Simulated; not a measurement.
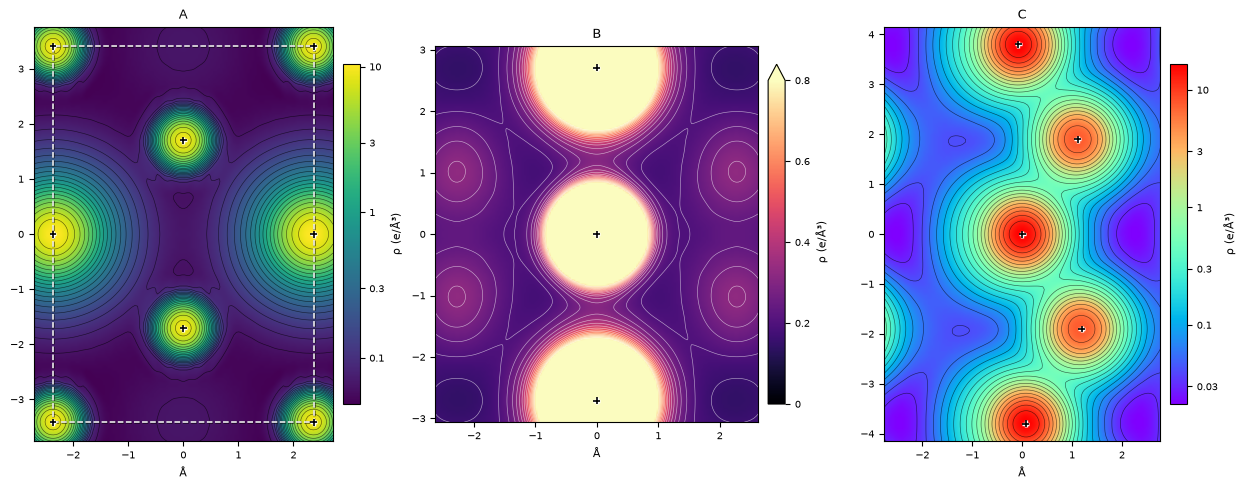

The valence electron density of 3 systems, each on a plane through atoms (crosses mark nuclei in the plane).

These are results of DFT, PBEsol, PAW with the program's default frozen-core files, scalar-relativistic, not measurements.

System 1: Li3Pb, the (010) plane of the conventional cell. Space group I4/mmm; changed on purpose from its base cell (zz strain of +2 %, PAW files); computed without spin polarisation.

```cif
data_structure
_symmetry_space_group_name_H-M 'P 1'
_symmetry_Int_Tables_number 1
_cell_length_a 4.7284
_cell_length_b 4.7284
_cell_length_c 6.8207
_cell_angle_alpha 90.000
_cell_angle_beta 90.000
_cell_angle_gamma 90.000
_cell_volume 152.50
loop_
_atom_site_label
_atom_site_type_symbol
_atom_site_fract_x
_atom_site_fract_y
_atom_site_fract_z
_atom_site_occupancy
Li1 Li 0.50000 0.50000 0.00000 1
Li2 Li 0.00000 0.00000 0.50000 1
Li3 Li 0.00000 0.50000 0.25000 1
Li4 Li 0.50000 0.00000 0.75000 1
Li5 Li 0.50000 0.00000 0.25000 1
Li6 Li 0.00000 0.50000 0.75000 1
Pb1 Pb 0.00000 0.00000 0.00000 1
Pb2 Pb 0.50000 0.50000 0.50000 1
```

System 2: SnO, the (110) plane of the conventional cell. Space group C2/m; changed on purpose from its base cell (equal xy, yz and zx shear strains of -2 %, PAW files).

```
CELL_PARAMETERS angstrom
3.76398 3.76398 -0.07604
-3.84002 3.84002 0.00000
-0.04836 -0.04836 4.83600
ATOMIC_POSITIONS crystal
Sn 0.25000 0.50000 0.23850
Sn 0.75000 0.00000 0.23850
Sn 0.25000 0.00000 0.76150
Sn 0.75000 0.50000 0.76150
O 0.00000 0.25000 0.00000
O 0.50000 0.75000 0.00000
O 0.00000 0.75000 0.00000
O 0.50000 0.25000 0.00000
```

System 3: TiPt, the (100) plane of the conventional cell. Space group R-3m; changed on purpose from its base cell (equal xy, yz and zx shear strains of -2 %, PAW files); computed pressure about −9 GPa in this cell; computed without spin polarisation.

```
Ti Pt
1.0
     3.22392   -3.22392    0.00000
     0.00000    3.22392   -3.22392
     3.12816    3.12816    3.12816
Ti Pt
3 3
Direct
  0.33333 0.66667 0.16667
  0.00000 0.00000 0.50000
  0.66667 0.33333 0.83333
  0.00000 0.00000 0.00000
  0.66667 0.33333 0.33333
  0.33333 0.66667 0.66667
```

**Match each panel to its system.**

Panel A is system 1, Li3Pb: the plane holds Li and Pb. Li–Li (2.91 Å): the density is about 0.05 e/Å³ at the midpoint. Panel B is system 3, TiPt: the plane holds Ti and Pt. Ti–Pt (2.71 Å): the density is about 0.34 e/Å³ at the midpoint, with its minimum of 0.31 e/Å³ about 1.2 Å from Ti. Panel C is system 2, SnO: the plane holds Sn and O. Sn–O (2.20 Å): ρ is about 0.5 e/Å³ halfway.

Time and hardware: 3 timed runs behind this (inputs of 2 to 4 atoms) needed 6.3 to 17 s of wall time each, on one thread of Arm Neoverse V1 or Arm Neoverse V2. Launch command of the longest: `dft run input.yaml --threads 1 --pin off --max-ram 4096MiB --backend cpu --events-out ev --progress --plain --runs-dir out`. The hosts were shared, and the program was a development build.
